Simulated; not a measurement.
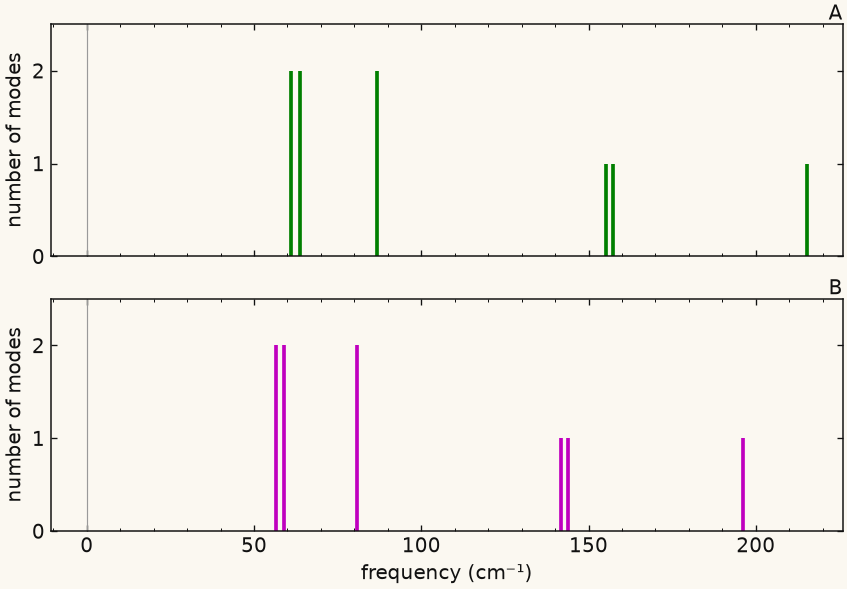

The figure compares two calculations of the zone-centre optical phonon frequencies (the three acoustic modes are left out). The first is for Ag, space group P6_3/mmc (No. 194).

Cell as given: a = 2.830 Å, b = 2.830 Å, c = 9.260 Å, α = 90.00°, β = 90.00°, γ = 120.00°; 4 atoms.

Method: harmonic phonon frequencies at the zone centre with atoms at rest in the given cell, without the long-range term of polar modes, the three translations left out, imaginary frequencies are negative; plane waves with PAW datasets, Γ-centred k mesh. Level: PBEsol, no spin polarisation.

wave cutoff 420 eV; k mesh 18×18×6; occupations Fermi–Dirac; smearing width 0.15 eV; pressure 5 GPa; phonon method linear response.

In the second, the cell is compressed by 3.7 % in volume, to 15.47 Å³/atom, with shape and atoms relaxed (pressure 11 GPa against 5).

**Which of A and B is the second calculation, and what did the change do?**

A. The highest mode rises from 196.1 to 215.2 cm⁻¹ (+10 %) and the lowest optical mode rises from 56.6 to 61.1 cm⁻¹ (+8.0 %). The shift of the highest mode amounts to a Grüneisen parameter of 2.49.

For both, limits of the calculation: metal sensitive to the k mesh.

Timing: of two timed runs behind this (PBEsol phonon), the shorter took 8.4 min of wall time and the longer 8.6 min, on one thread of Intel Xeon 6975P-C (Granite Rapids). Launch command: `dft run input.yaml --threads 1 --pin off --max-ram 3072MiB --backend cpu --events-out ev --progress --plain --runs-dir out`. The hosts were shared, so the times are rough. The program was a development build.
